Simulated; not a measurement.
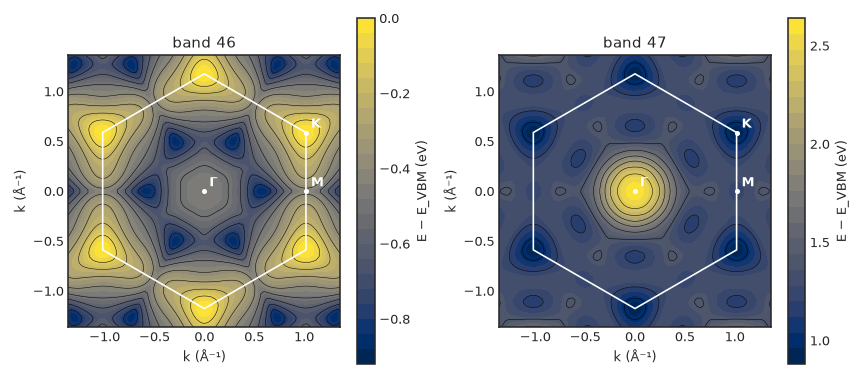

Two bands of a Te$_{2}$Mo monolayer (space group of the slab cell P-6m2) over the plane of the sheet: the highest mostly filled and the lowest mostly empty one.

Computed with an electronic-structure code, DFT PBE, spin-orbit coupling, plane waves, PAW; levels and slopes on a dense k mesh at the converged density. Non-magnetic. Mesh 42×42×1, interpolated with the band slopes. Unrelaxed database geometry. The cell comes from a database of computed structures, not from a measurement.

### Give both levels and their distance at the named points.

```json
{"point": "Γ", "lower band (eV)": "−0.47", "upper band (eV)": "2.60", "distance (eV)": "3.07"}
{"point": "K", "lower band (eV)": "0.00", "upper band (eV)": "0.91", "distance (eV)": "0.91"}
{"point": "M", "lower band (eV)": "−0.43", "upper band (eV)": "1.26", "distance (eV)": "1.69"}
```

### Where are the band edges of the whole zone?

The valence band has two equivalent maxima at K, mass 0.57 mₑ in all directions; the conduction band has two equivalent minima at K, mass 0.46 mₑ in all directions. The gap is direct, 0.91 eV at this level of theory (semilocal functionals give gaps that are too small, and can reorder valleys that lie close).

Cost: the run behind this (3 atoms in its input) took 8.7 min of wall time on one thread of Intel Xeon Platinum 8259CL (Skylake/Cascade Lake), with a peak memory of 1.7 GiB. Launch command: `dft run input.yaml --threads 1 --pin off --max-ram 3072MiB --backend cpu --events-out ev --progress --plain --runs-dir out`. The host was shared, so the time is rough. The program was a development build.
